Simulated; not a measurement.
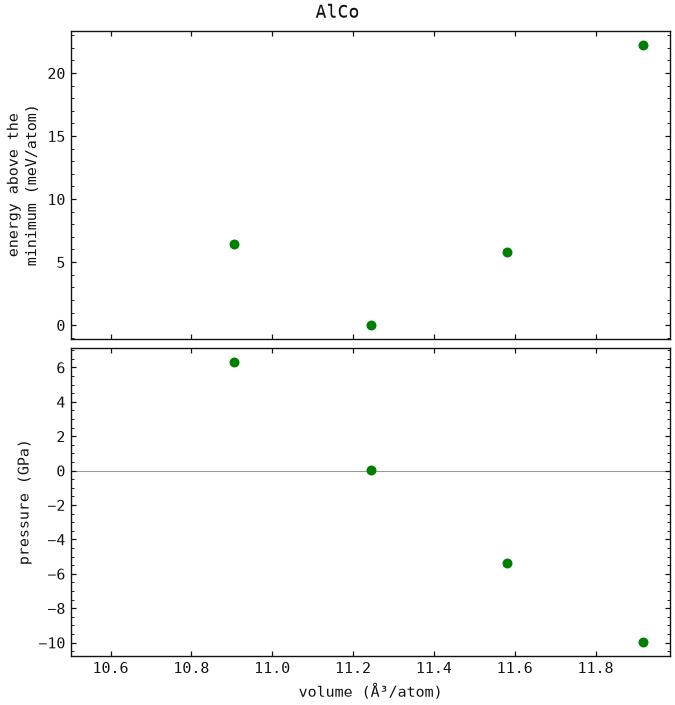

The picture above shows the energy above the minimum and pressure against volume for AlCo, space group Pm-3m (No. 221).

Cell as given: a = 2.823 Å, b = 2.823 Å, c = 2.823 Å, α = 90.00°, β = 90.00°, γ = 90.00°; 2 atoms.

Method: third-order Birch-Murnaghan fit to density functional energies at scaled volumes of the given relaxed cell, shape and atoms relaxed at each volume (as far as symmetry leaves them free); energies count from the fitted minimum; plane waves with PAW datasets, Γ-centred k mesh. Level: PBEsol, no spin polarisation.

wave cutoff 420 eV; k mesh 14×14×14; occupations Gaussian; smearing width 0.1 eV.

The point at volume 10.569 Å³/atom is left out of the plot. What does the calculation give there?

```json
{"volume (Å³/atom)": "10.569", "energy above the minimum (meV/atom)": "27.2", "pressure (GPa)": "13.68"}
```

Limits of the calculation: no spin polarisation, a magnetic state may lie lower.

Wall time of the runs with 2 atoms in the input, where recorded: PBEsol single point (4 runs), 2 to 3.1 s each on one thread of Intel Xeon Platinum 8488C (Sapphire Rapids); PBEsol cell relaxation, 3 s on 4 threads of Arm Neoverse V1. Each time covers all that its run computed. The hosts were shared, and the program was a development build.
